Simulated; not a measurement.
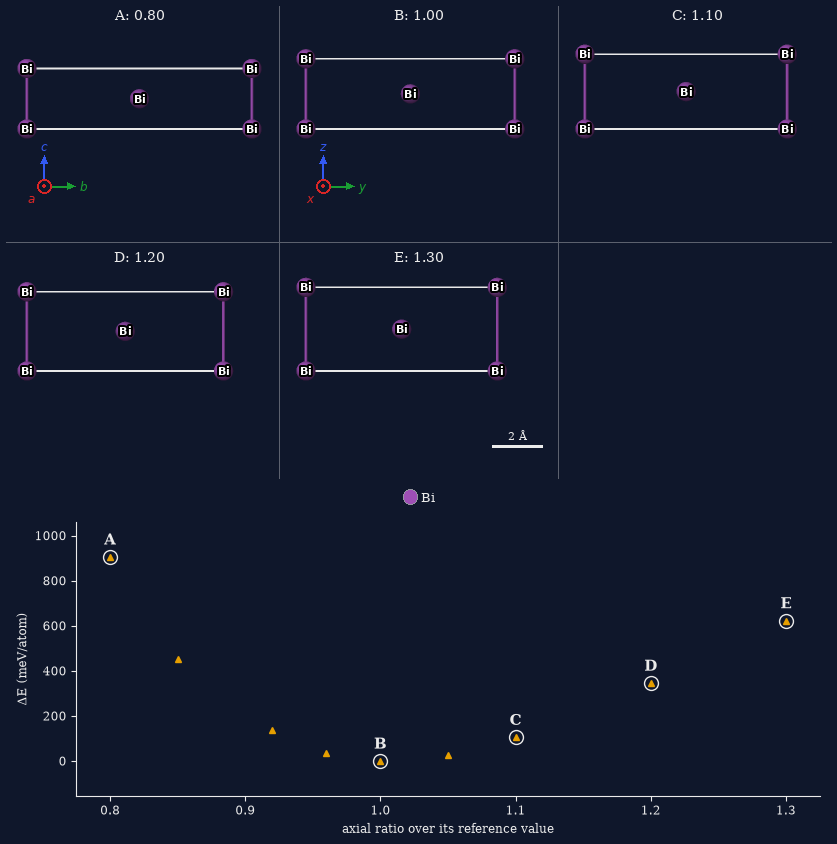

Energy scan for solid Bi (I4/mmm), in which the ratio of the cell's length along z to its lengths across, counted as 1 for the reference, is changed at fixed volume (a c/a path), with the atoms kept at their fractional coordinates. x, y and z are the Cartesian axes of the input. The lettered frames are marked on the plot. Style: ball-and-stick. Shown: the conventional cell (2 times the calculation's cell), repeated 1 × 1 × 1 with one cell outlined, along the a axis. Lengths and directions refer to the drawn axes.

These are results of DFT PBEsol, scalar-relativistic, plane waves, PAW, not measurements. Settings: plane-wave cutoff 420 eV; k-point mesh 12 × 12 × 12; occupations gaussian; smearing width 0.05 eV; no spin polarisation. Energies (free energies at the smearing named) are counted from the cell as listed in its source, which wasn't relaxed.

What does the scan show?

Answer. The lowest computed point lies at the relative ratio 1.00 (0 meV/atom). The end points stand at 905 meV/atom (0.80) and 623 meV/atom (1.30). The distortion keeps the space group I4/mmm. At the relative ratio 1.30 the cell of the drawing goes a 8.515 → 7.802 Å, b 8.515 → 7.802 Å, c 2.861 → 3.408 Å.

Timing: 9 of the runs behind this (PBEsol single point) took 8 to 11 s of wall time each (median 9.9 s), on one thread (processor not recorded). Launch command: `dft run input.yaml --threads 1 --pin off --max-ram 1228MiB --backend cpu --events-out ev --progress --plain --runs-dir out`. The program was a development build.
